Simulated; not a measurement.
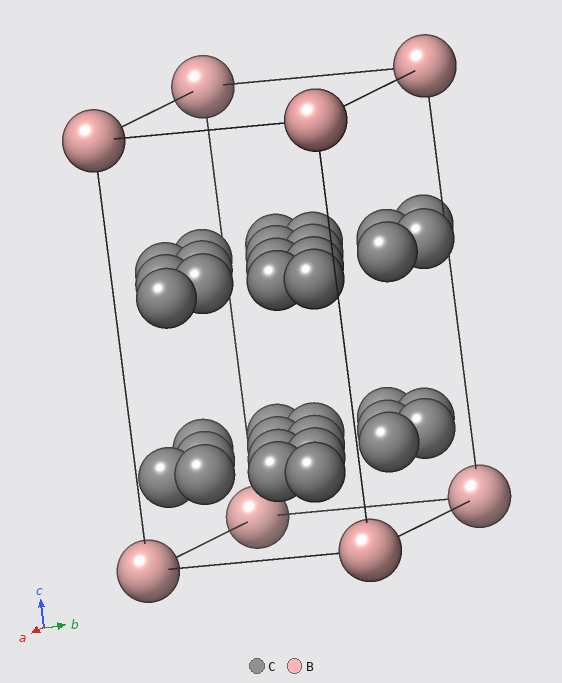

An orthographic spheres-only view of the structure, slightly off an axis. The simulation cell is outlined; an atom on or near a face, edge or corner is repeated at each equivalent position. Cell: a = 6.526 Å, b = 6.526 Å, c = 9.367 Å, α = 69.61°, β = 69.61°, γ = 60.00°.

- The compound is BC28.
- There is no symmetry operation other than the lattice translations (P1).
- Cell content: 1 B, 28 C, that is 1 formula unit.

Origin of the cell: a structure listed in the Materials Project, repeated into a supercell with a point defect put in. Later steps of the study changed the cell or its atoms. The program was used for an electronic-structure calculation on it.

Run time: a run of the PBE path search behind this (29 atoms in its input) took 9.3 min of wall time on 4 threads of AMD EPYC 9R45 (Zen 5), with a peak memory of 4.1 GiB. The host was shared, so the time is rough. The program was a development build.
